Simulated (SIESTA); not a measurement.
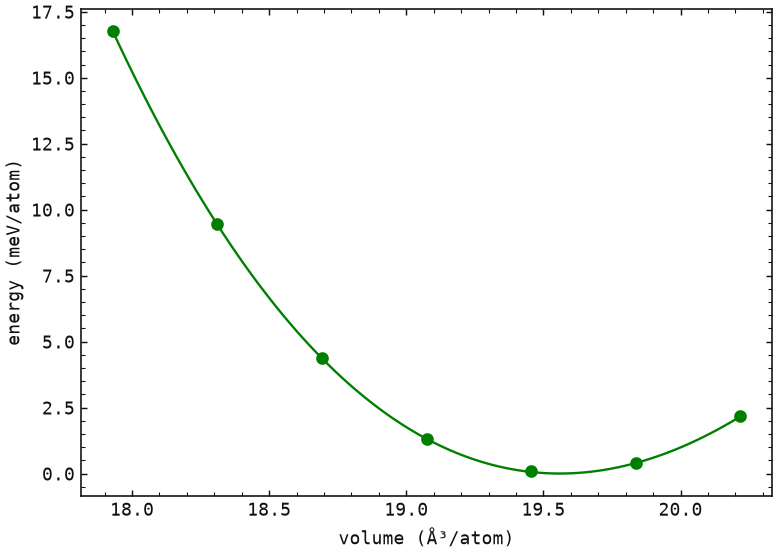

The picture above shows the energy against volume for KF, space group Fm-3m (No. 225).

Starting cell:
```
CELL_PARAMETERS angstrom
0.00000 2.67185 2.67185
2.67185 0.00000 2.67185
2.67185 2.67185 0.00000
ATOMIC_POSITIONS crystal
K 0.00000 0.00000 0.00000
F 0.50000 0.50000 0.50000
```

Calculation (SIESTA 5.4.2): DFT in numerical atomic orbitals with pseudopotentials, no spin polarisation; energies at scaled volumes of the given cell, shape and fractions fixed, counted from the fit's minimum, third-order Birch-Murnaghan fit. Level: PBE.

| setting | value |
| --- | --- |
| k mesh | 9×9×9 |
| occupations | Fermi–Dirac |
| smearing width | 0.05 eV |
| potentials | PseudoDojo 0.4 standard, converted to PSML, two zetas on semicore shells |
| program settings | basis DZP, mesh cutoff 800 Ry |

This calculation gives: equilibrium volume 19.56 Å³/atom and bulk modulus 33.3 GPa.

Now F is replaced by Cl on all its sites, which gives KCl in the same structure. The second calculation uses k mesh 7×7×7. What happens?

The equilibrium volume rises from 19.56 to 32.41 Å³/atom (+66 %) and the bulk modulus falls from 33.3 to 16.2 GPa (−51 %).

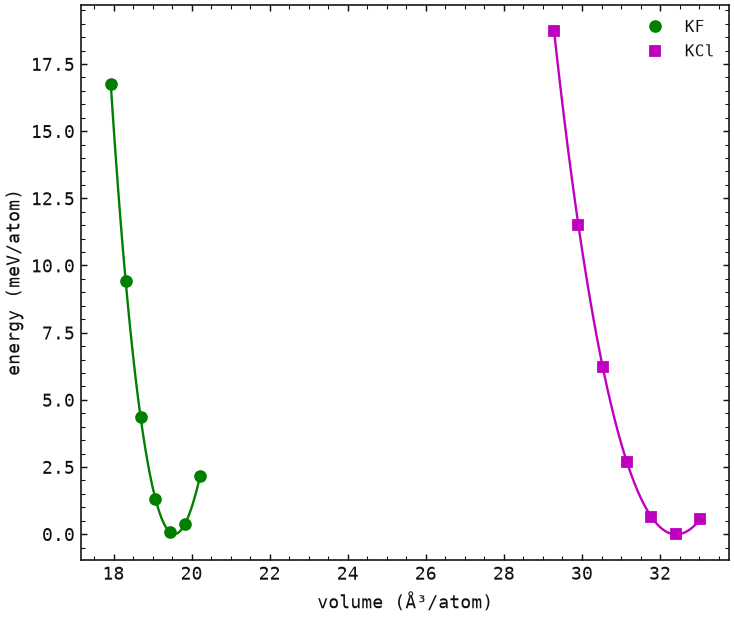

The two results together.

For both, limits of the calculation: mulliken charges mean little with such far-reaching orbitals.

V0 and the bulk modulus come from third-order Birch–Murnaghan fits.

Run times: of two timed runs behind this (PBE equation of state; inputs of 2 atoms), the shorter needed 3.3 min of wall time and the longer 4 min, on one thread of Arm Neoverse V2 or Intel Xeon Platinum 8488C (Sapphire Rapids). The hosts were shared with other jobs.
